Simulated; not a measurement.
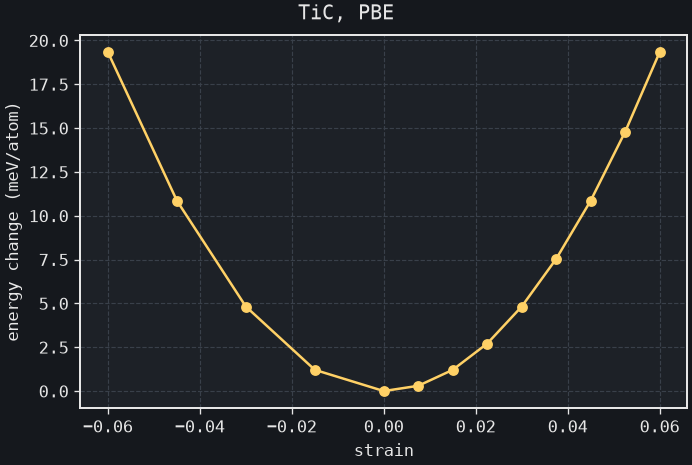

Plotted: energy change against strain for TiC, space group Fm-3m (No. 225).

Structure:
```yaml
crystal:
  lattice:
    - [0.00000, 2.16646, 2.16646]
    - [2.16646, 0.00000, 2.16646]
    - [2.16646, 2.16646, 0.00000]
  atoms:
    - { symbol: Ti, position: [0.00000, 0.00000, 0.00000] }
    - { symbol: C, position: [0.50000, 0.50000, 0.50000] }
```

Calculation: homogeneous strain of a crystal along one Voigt pattern with engineering shear, fractional coordinates fixed, by plane-wave density functional theory with PAW datasets, free energies less that of the undisturbed cell, pressure positive in compression; scalar-relativistic. Level: PBE, no spin polarisation.

wave cutoff 420 eV; k mesh 24×24×24; occupations Gaussian; smearing width 0.15 eV; k shift (0, 0, 0) (mesh steps); start relaxed; strain pattern (0, 0, 0, 1, 0, 0) (xx yy zz yz xz xy with engineering shear).

The points at strain −0.045, −0.015, 0.03 and 0.06 follow from computed ones by symmetry.

From this curve and the settings, what does the calculation give for the tensile stress summed over the strain pattern and pressure at the same points?

The tensile stress summed over the strain pattern rises from −10.2 GPa at strain −0.0600 to 10.2 GPa at 0.0600, and changes sign near 0.000. The pressure goes from 0.266 GPa at strain −0.0600 to 0.266 GPa at 0.0600, not monotonically, with a low of 0.011 GPa at 0.0000.

```tsv
strain	tensile stress summed over the strain pattern (GPa)	pressure (GPa)
-0.0600	-10.2	0.266
-0.0450	-7.6	0.152
-0.0300	-5.1	0.072
-0.0150	-2.5	0.026
0.0000	0.0	0.011
0.0075	1.3	0.015
0.0150	2.5	0.026
0.0225	3.8	0.045
0.0300	5.1	0.072
0.0375	6.3	0.108
0.0450	7.6	0.152
0.0525	8.9	0.205
0.0600	10.2	0.266
```

Time and hardware: 9 of the runs behind this (PBE single point; inputs of 2 atoms) took 3.8 to 18 s of wall time each (median 14 s), on one thread of Intel Xeon 6975P-C (Granite Rapids). Launch command: `dft run input.yaml --threads 1 --pin off --max-ram 2560MiB --backend cpu --events-out ev --progress --plain --runs-dir out`. The hosts were shared with other jobs. The program was a development build.
